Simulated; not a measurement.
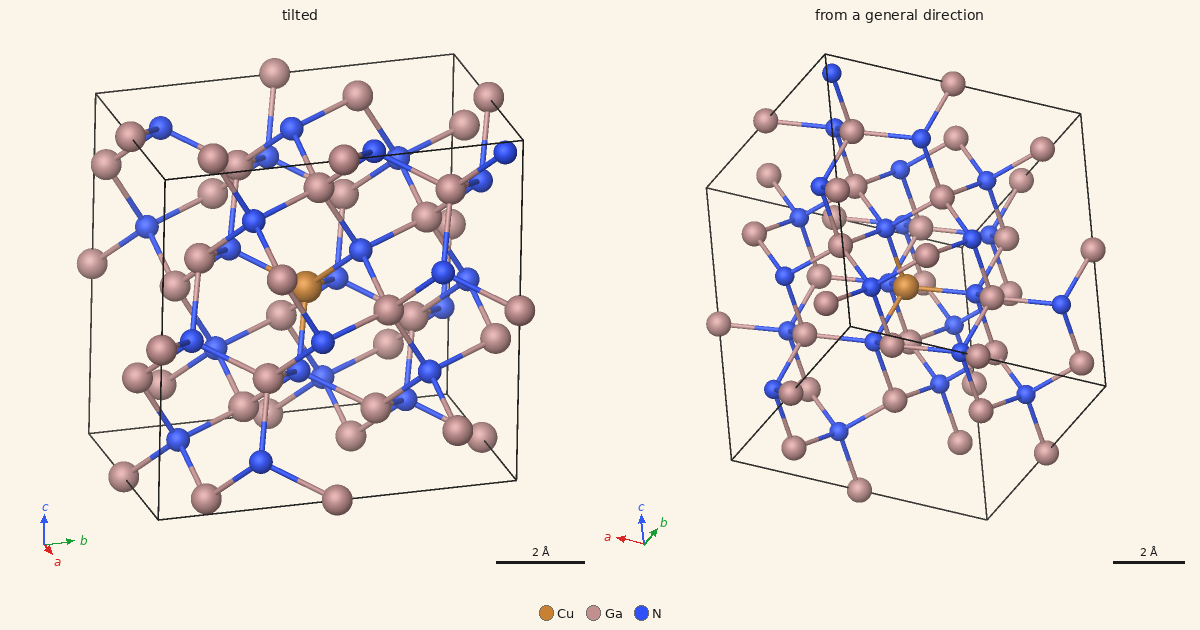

The crystal in a ball-and-stick representation, seen slightly off an axis and from a general direction. The frame is the supercell; atoms at its boundary are shown with their periodic copies. The host is GaN, in a cell of 48 sites, and the cell carries a charge of +1.

> Where does the cell differ from the host, and how?

Copper on a gallium site (a substitutional impurity). It is bonded to four N in a tetrahedral arrangement at about 2.0 Å.

All computed values are from DFT PBE, scalar-relativistic, plane waves, PAW. Settings: a 420 eV plane-wave basis, k-grid 2×2×2, Gaussian smearing of 0.01 eV, collinear spins.

> Does the defective cell carry a moment?

Yes, a net moment of 3.0 μB per cell in this solution.

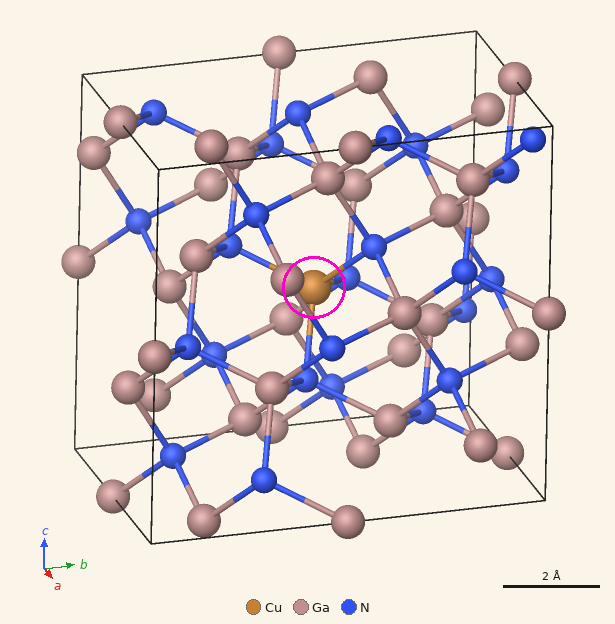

The same cell with a ring at the defect's site.

The atoms were relaxed in the host's cell with the program, DFT PBE, scalar-relativistic, plane waves, PAW.

Time and hardware: a run of the PBE relaxation behind this (48 atoms in its input) needed 3.7 min of wall time on 4 threads of Arm Neoverse V1, with a peak memory of 3.1 GiB. The machine was shared, so the time is rough. The program was a development build.
